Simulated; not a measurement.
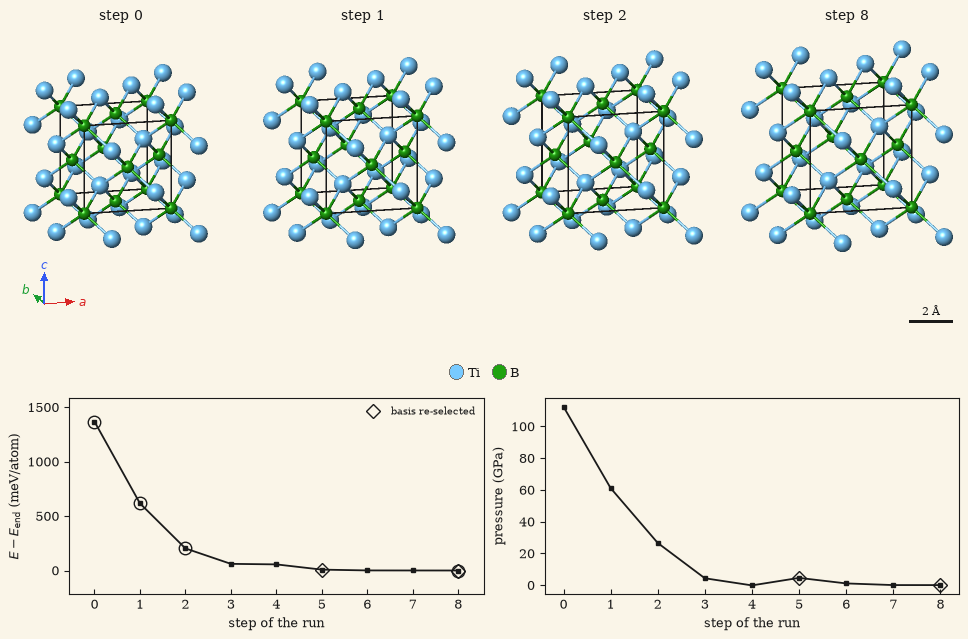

Frames of a relaxation of a crystal of TiB (set up in F-43m) (coarse preliminary run), marked on the history of the run. A ball-and-stick model of the conventional cell (4 times the calculation's cell), seen slightly off an axis. Lengths and directions refer to the drawn axes.

Computed with DFT PBEsol, scalar-relativistic, plane waves, PAW. Settings: plane-wave cutoff 420 eV; k-point mesh 8 × 8 × 8; occupations gaussian; smearing width 0.1 eV; no spin polarisation; cell and atoms relaxed; force threshold 0.05 eV/Å; at most 80 steps.

**What happens along the run?**

The atoms keep their places relative to the cell (all moves are under 0.005 Å). Cell: a = b = c 4.202 → 4.907 Å (+16.8 %). Volume +59.2 %. Near-neighbour distances that change, for instance: Ti–Ti 2.971 → 3.470 Å, B–Ti 1.820 → 2.125 Å. The space group stays F-43m (No. 216). After 6 accepted moves (8 points after the start) the energy has fallen by 1368 meV per atom. All forces vanish by symmetry, so only the cell relaxes. Pressure: 112.45 GPa at the start and 0.06 GPa at the end. The SCF was repeated twice at an unchanged geometry on a basis and grid sized afresh for the cell, which shifted the energy by 48.2 meV per atom at most. Cost: 8.2 s on 1 thread of Arm Neoverse V2, on a shared host, peak memory 0.29 GiB. Energy changes below include the shifts from bases selected anew. From step 0 to 1: volume +15.3 %, energy −751 meV per atom. From step 1 to 2: volume +14.6 %, energy −414 meV per atom. From step 2 to 8: volume +20.4 %, energy −203 meV per atom.
